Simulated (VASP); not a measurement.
CdSe

```
Cd Se
1.0
     5.74792    0.00000    0.00000
     0.00000    5.74792    0.00000
     0.00000    0.00000    5.74792
Cd Se
4 4
Direct
  0.00000 0.00000 0.00000
  0.50000 0.50000 0.00000
  0.50000 0.00000 0.50000
  0.00000 0.50000 0.50000
  0.50000 0.00000 0.00000
  0.00000 0.50000 0.00000
  0.00000 0.00000 0.50000
  0.50000 0.50000 0.50000
```

Space group Fm-3m; a cell that goes back to a database of computed crystals (as listed there, or changed since), not necessarily the ambient phase; computed pressure about −6 GPa in this cell.

The calculation used VASP, Kohn-Sham DFT of a periodic cell, LDA, VASP PAW LDA potentials, materialsproject.

What will maps of the valence pseudo-density and electron localisation function show?

Answer. Cd–Se (2.87 Å): ρ at the midpoint is about 0.24 e/Å³; the ELF is about 0.30 at the midpoint and 0.15 at its lowest between the atoms.

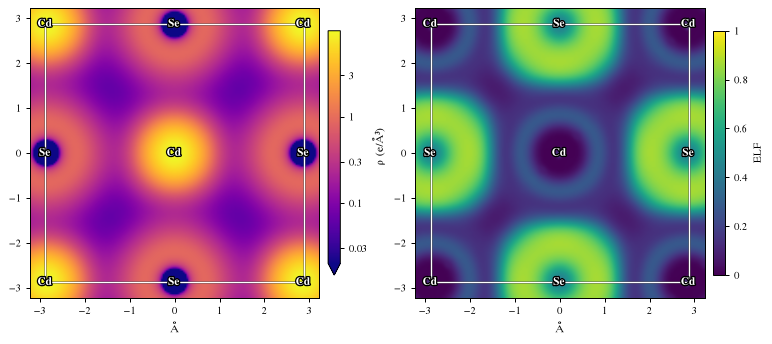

Computed valence pseudo-density and electron localisation function on the (010) plane of the conventional cell, in this order. 

Time and hardware: the LDA single point behind this (2 atoms in its input) needed 24 s of wall time on one MPI rank of Intel Xeon Platinum 8488C (Sapphire Rapids). The host was shared, so the time is rough.
